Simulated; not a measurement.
## W₆SiS₁₂F₂: single-point calculation (part 1 of 2)

- system: W₆SiS₁₂F₂ (slab, 21 atoms in the cell)
- method: DFT, PBE, dispersion d3bj, plane waves, PAW, no spin polarisation

The structure derives from an entry of the Crystallography Open Database.

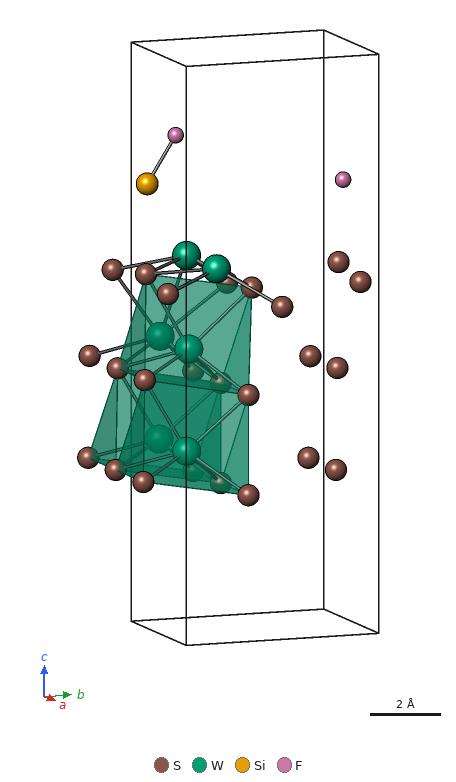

The input geometry (polyhedral view of the cell of the calculation, with the vacuum cut short, seen slightly off an axis; polyhedra are completed across the faces of the cell). An atom can appear more than once, as a periodic image.

## Key numbers

- outcome: converged
- electrons treated: 174
- free energy: −75400.8913 eV
- Fermi energy: −0.208 eV
- gap on the k-point mesh: 0.09 eV
- largest force (length of the vector): 0.614 eV/Å
- hardware: 4 threads of Arm Neoverse V1, 24 GiB of memory available, shared host
- wall time: 27 s (CPU time 1.7 min)
- peak memory: 2.2 GiB

## Remarks

Settings noted for this run: kpoints.mp_grid.grid set to [3, 3, 1] (from [5, 5, 1]). These settings are looser than, or depart from, a standard set-up, so the numbers are not reference values for this system. The mesh needn't hold the band edges, so the true gap of this method can differ. Spin–orbit coupling is left out, which matters for W.

## Input file
```yaml
crystal:
  lattice:
    - [6.3144062729, 0.0, 0.0]
    - [-1.5786015682, 6.1076901129, 0.0]
    - [0.0, 0.0, 26.5343891635]
  atoms:
    - { symbol: S, position: [0.5752892145, 0.3011568582, 0.3203390117] }
    - { symbol: S, position: [0.0752892145, 0.3011568582, 0.3203390117] }
    - { symbol: S, position: [0.4479885925, 0.7919543701, 0.338027197] }
    - { symbol: S, position: [0.9479885925, 0.7919543701, 0.338027197] }
    - { symbol: W, position: [0.2671812126, 0.0687248504, 0.3631500472] }
    - { symbol: W, position: [0.7671812126, 0.0687248504, 0.3631500472] }
    - { symbol: S, position: [0.8419897763, 0.3679591053, 0.4222296088] }
    - { symbol: S, position: [0.3419897763, 0.3679591053, 0.4222296088] }
    - { symbol: S, position: [0.7130487528, 0.8666921857, 0.4416309555] }
    - { symbol: S, position: [0.2202387364, 0.867303542, 0.4414553114] }
    - { symbol: W, position: [0.5363945462, 0.145796954, 0.4671125782] }
    - { symbol: W, position: [0.0350999013, 0.1409254031, 0.4677822074] }
    - { symbol: S, position: [0.1166128739, 0.4646841772, 0.5239399866] }
    - { symbol: S, position: [0.6121074795, 0.4511674517, 0.5318033158] }
    - { symbol: S, position: [0.977710138, 0.9107170806, 0.5415155367] }
    - { symbol: S, position: [0.4840981206, 0.9382178043, 0.5497539648] }
    - { symbol: W, position: [0.8230003823, 0.2076336324, 0.5610751124] }
    - { symbol: W, position: [0.2802009196, 0.207465133, 0.5612531989] }
    - { symbol: Si, position: [0.0187135315, 0.078192294, 0.633815017] }
    - { symbol: F, position: [-0.0448481092, -0.1731852055, 0.6532255197] }
    - { symbol: F, position: [0.0527444194, 0.2160929062, 0.6857791073] }
basis:
  ecutwfc: 420
kpoints:
  mp_grid: { grid: [3, 3, 1] }
hamiltonian:
  xc: pbe
  dispersion: d3bj
scf:
  occupations: { method: gaussian, width: 0.05 }
output:
  forces: true
  eigenvalues: true
efield:
  axis: 3
  dipole_correction: true
  ramp_width: 0.04
```

Command:
```bash
dft run input.yaml --threads 4 --pin off --max-ram 10240MiB --backend cpu --events-out ev --progress --plain --runs-dir out
```

## What the program printed
```
Engine: dft, aarch64-unknown-linux-gnu
Pseudopotentials: kind: paw
Pseudopotential: S, paw, valence charge 6, recommended cutoff 420 eV (normal), S.paw
Pseudopotential: W, paw, valence charge 14, recommended cutoff 420 eV (normal), W.paw
Pseudopotential: Si, paw, valence charge 4, recommended cutoff 420 eV (normal), Si.paw
Pseudopotential: F, paw, valence charge 7, recommended cutoff 420 eV (normal), F.paw
Functional definition: PBE
  parameter kappa = 0.804
  parameter beta = 0.06672455060314922
  exchange = pbe_x(kappa = kappa, mu = beta*pi^2/3)
  correlation = pbe_c(beta = beta)
Crystal: 21 atoms, lattice volume = 1023.337 Å³
Basis set: ecut = 420 eV, 20017 PW (Γ), exchange–correlation on 90×90×360 points (8 copies of the dense FFT grid, shifted against one another)
Bands: 108, of which v1, the nominal top of the filled ones, is band 87 counted from 1 (86 counted from 0)
Symmetry: 1 space group operations
Space group: P1 (ITA 1), of the structure as read, at distance tolerance 1.0e-4 Å
k-points: 5 of 9 (time reversal used)
Non-local potential: S, projectors of the file, l = 0: 2, l = 1: 2, l = 2: 2
Non-local potential: W, projectors of the file, l = 0: 3, l = 1: 2, l = 2: 2, l = 3: 1
Non-local potential: Si, projectors of the file, l = 0: 2, l = 1: 2, l = 2: 2
Non-local potential: F, projectors of the file, l = 0: 2, l = 1: 2, l = 2: 1
PAW form: soft (Blöchl's): semilocal exchange-correlation on the pseudo side does not see the compensation charge
PAW one-centre angular grid: S, 110 points (default); XC on 64 Gauss nodes
PAW one-centre angular grid: W, 590 points (default); XC on 64 Gauss nodes
PAW one-centre angular grid: Si, 110 points (default); XC on 64 Gauss nodes
PAW one-centre angular grid: F, 110 points (default); XC on 64 Gauss nodes
Initial density: superposition of atomic densities (neutral atoms: chi_scale 0, normalization atom), corrected by the library's trained network
Initial wavefunctions: pseudopotential atomic-orbital guess
Functional: x = pbe(κ = 0.804, μ = 0.2195149727645171), c = pbe(β = 0.06672455060314922)
SCF iter   1: F=—  HF=-75401.220937 eV  |F-HF|=—  |Δ(HF+E_count)|=         —  Δρ=8.79e-3  dr2=4.63e0  ethr=1.77e-3  p=-0.045 e·Å  D=-7.98e-3 V/Å  ΔV_dip=0.21 eV  dr2_dipole=1.33e0  V_vac-E_F(+/−)=5.76/5.55 eV  ⟨swp⟩=8.0  Hψ=2412  notcnv=0  defer=32
efield: sawtooth ramp at fractional position 0.9831 (placed from the atoms, in the widest stretch of the axis that holds none; the zero of the levels goes with the place), width 0.0400; the density the first Hamiltonian is built on has a dipole p = -0.045 e·Å; the dipole correction subtracts the counter field D = -7.98e-3 V/Å, which shifts the + side's vacuum level by +0.21 eV against the − side's; the planar-averaged density in the ramp window peaks in size at 5.2e-6 e/Å³
preconditioner: auto → Resta (q_TF=auto, 2.031 Å⁻¹)  ε∞=3.6  [insulator: Δε(μ)=0.352 eV  Ē_g=7.930 eV  σ=0.050 eV  W_gap=1.00  n_scr=124 (ndim 8)  ℏωp=12.8 eV  f_vac=0.600  D(μ)=0.00/eV (n_scr^D=0)  ε∞_Penn≈3.6  vacuum switching on, ρ_ref=4.6e-3 e/Å³]
SCF iter   2: F=—  HF=-75406.320029 eV  |F-HF|=—  |Δ(HF+E_count)|=    5.10e0  Δρ=3.61e-2  dr2=2.27e2  ethr=1.77e-3  p=0.489 e·Å  D=8.65e-2 V/Å  ΔV_dip=-2.30 eV  dr2_dipole=8.09e1  V_vac-E_F(+/−)=4.75/7.05 eV  ⟨swp⟩=3.0  Hψ=856  notcnv=0  defer=75  recentre
preconditioner: auto → LDOS  [metal: Δε(μ)=0.027 eV  Ē_g=7.919 eV  σ=0.050 eV  W_gap=0.29  n_scr=124 (ndim 8)  ℏωp=12.8 eV  f_vac=0.601  D(μ)=19.94/eV (n_scr^D=102)  β→1.0]
SCF iter   3: F=—  HF=-75401.133344 eV  |F-HF|=—  |Δ(HF+E_count)|=    5.19e0  Δρ=7.71e-3  dr2=3.71e0  ethr=1.77e-3  p=-0.033 e·Å  D=-5.78e-3 V/Å  ΔV_dip=0.15 eV  dr2_dipole=1.07e0  V_vac-E_F(+/−)=5.80/5.64 eV  ⟨swp⟩=3.0  Hψ=815  notcnv=0  defer=44
SCF iter   4: F=—  HF=-75400.977767 eV  |F-HF|=—  |Δ(HF+E_count)|=   1.56e-1  Δρ=5.53e-3  dr2=1.23e0  ethr=1.77e-3  p=0.019 e·Å  D=3.41e-3 V/Å  ΔV_dip=-0.09 eV  dr2_dipole=3.02e-1  V_vac-E_F(+/−)=5.78/5.87 eV  ⟨swp⟩=1.0  Hψ=625  notcnv=0  defer=45
SCF iter   5: F=—  HF=-75400.964698 eV  |F-HF|=—  |Δ(HF+E_count)|=   1.31e-2  Δρ=6.58e-3  dr2=6.47e0  ethr=7.06e-4  p=0.097 e·Å  D=1.71e-2 V/Å  ΔV_dip=-0.45 eV  dr2_dipole=2.24e0  V_vac-E_F(+/−)=5.76/6.21 eV  ⟨swp⟩=2.0  Hψ=552  notcnv=0  defer=56  recentre
SCF iter   6: F=—  HF=-75400.907023 eV  |F-HF|=—  |Δ(HF+E_count)|=   5.77e-2  Δρ=3.05e-3  dr2=2.72e-1  ethr=7.06e-4  p=0.042 e·Å  D=7.48e-3 V/Å  ΔV_dip=-0.20 eV  dr2_dipole=5.05e-2  V_vac-E_F(+/−)=5.87/6.07 eV  ⟨swp⟩=1.8  Hψ=636  notcnv=0  defer=66
SCF iter   7: F=—  HF=-75400.963499 eV  |F-HF|=—  |Δ(HF+E_count)|=   5.65e-2  Δρ=7.21e-3  dr2=6.65e0  ethr=1.57e-4  p=0.077 e·Å  D=1.37e-2 V/Å  ΔV_dip=-0.36 eV  dr2_dipole=2.26e0  V_vac-E_F(+/−)=5.96/6.32 eV  ⟨swp⟩=2.4  Hψ=633  notcnv=0  defer=73  recentre
SCF iter   8: F=—  HF=-75400.901577 eV  |F-HF|=—  |Δ(HF+E_count)|=   6.19e-2  Δρ=2.24e-3  dr2=6.83e-1  ethr=1.57e-4  p=0.053 e·Å  D=9.30e-3 V/Å  ΔV_dip=-0.25 eV  dr2_dipole=2.31e-1  V_vac-E_F(+/−)=6.02/6.26 eV  ⟨swp⟩=1.0  Hψ=533  notcnv=0  defer=73
SCF iter   9: F=—  HF=-75400.891457 eV  |F-HF|=—  |Δ(HF+E_count)|=   1.01e-2  Δρ=2.88e-4  dr2=5.14e-3  ethr=1.57e-4  p=0.036 e·Å  D=6.45e-3 V/Å  ΔV_dip=-0.17 eV  dr2_dipole=1.45e-3  V_vac-E_F(+/−)=6.06/6.23 eV  ⟨swp⟩=1.0  Hψ=496  notcnv=0  defer=73
SCF iter  10: F=—  HF=-75400.891571 eV  |F-HF|=—  |Δ(HF+E_count)|=   1.14e-4  Δρ=1.01e-4  dr2=2.19e-4  ethr=2.96e-6  p=0.034 e·Å  D=6.08e-3 V/Å  ΔV_dip=-0.16 eV  dr2_dipole=1.12e-5  V_vac-E_F(+/−)=6.07/6.23 eV  ⟨swp⟩=2.0  Hψ=732  notcnv=0  defer=73
SCF iter  11: F=—  HF=-75400.891594 eV  |F-HF|=—  |Δ(HF+E_count)|=   2.30e-5  Δρ=6.28e-5  dr2=2.18e-4  ethr=1.26e-7  p=0.034 e·Å  D=6.03e-3 V/Å  ΔV_dip=-0.16 eV  dr2_dipole=6.14e-5  V_vac-E_F(+/−)=6.07/6.23 eV  ⟨swp⟩=2.6  Hψ=780  notcnv=0  defer=73
SCF iter  12: F=—  HF=-75400.891598 eV  |F-HF|=—  |Δ(HF+E_count)|=   4.54e-6  Δρ=5.90e-5  dr2=2.74e-4  ethr=1.25e-7  p=0.034 e·Å  D=6.04e-3 V/Å  ΔV_dip=-0.16 eV  dr2_dipole=8.68e-5  V_vac-E_F(+/−)=6.07/6.23 eV  ⟨swp⟩=2.0  Hψ=489  notcnv=0  defer=73
SCF iter  13: F=—  HF=-75400.891608 eV  |F-HF|=—  |Δ(HF+E_count)|=   9.42e-6  Δρ=3.39e-5  dr2=1.15e-4  ethr=1.25e-7  p=0.034 e·Å  D=6.09e-3 V/Å  ΔV_dip=-0.16 eV  dr2_dipole=3.79e-5  V_vac-E_F(+/−)=6.07/6.23 eV  ⟨swp⟩=1.0  Hψ=467  notcnv=0  defer=73
SCF iter  14: F=—  HF=-75400.891607 eV  |F-HF|=—  |Δ(HF+E_count)|=   3.44e-7  Δρ=1.88e-5  dr2=3.77e-5  ethr=6.59e-8  p=0.035 e·Å  D=6.11e-3 V/Å  ΔV_dip=-0.16 eV  dr2_dipole=1.23e-5  V_vac-E_F(+/−)=6.07/6.23 eV  ⟨swp⟩=1.0  Hψ=467  notcnv=0  defer=73
SCF iter  15: F=—  HF=-75400.891263 eV  |F-HF|=—  |Δ(HF+E_count)|=   3.45e-4  Δρ=3.94e-6  dr2=1.24e-6  ethr=2.17e-8  p=0.035 e·Å  D=6.15e-3 V/Å  ΔV_dip=-0.16 eV  dr2_dipole=3.22e-7  V_vac-E_F(+/−)=6.07/6.23 eV  ⟨swp⟩=1.4  Hψ=512  notcnv=0  defer=73
SCF iter  16: F=-75400.891263 eV  HF=-75400.891263 eV  |F-HF|=4.22e-9  |Δ(HF+E_count)|=   4.83e-9  Δρ=1.27e-6  dr2=2.58e-8  ethr=5.75e-11  p=0.035 e·Å  D=6.14e-3 V/Å  ΔV_dip=-0.16 eV  dr2_dipole=7.70e-11  V_vac-E_F(+/−)=6.07/6.23 eV  ⟨swp⟩=16.2  Hψ=3371  notcnv=0
SCF 1 converged in 16 iterations: F = -75400.891263 eV  dr2 = 2.58e-8
  greatest PAW one-centre occupation: 1.000 electrons in one spin orbital (limit 2), on the W atom at site 5 (counted from 0), in its partial waves of l = 0
```

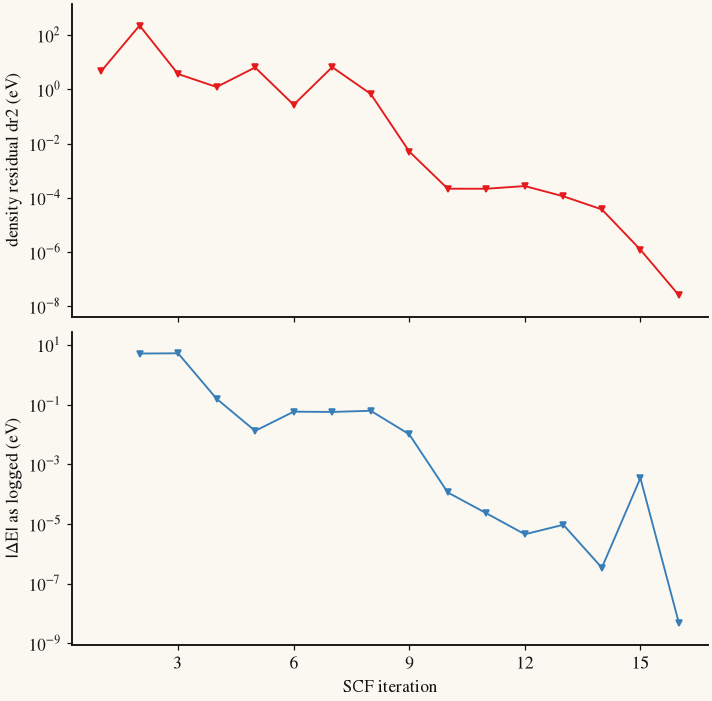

Convergence of the self-consistent field: density residual dr2 and size of the energy change against the SCF iteration. The residual falls unevenly and jumps up by a factor of two or more 3 times on the way down.
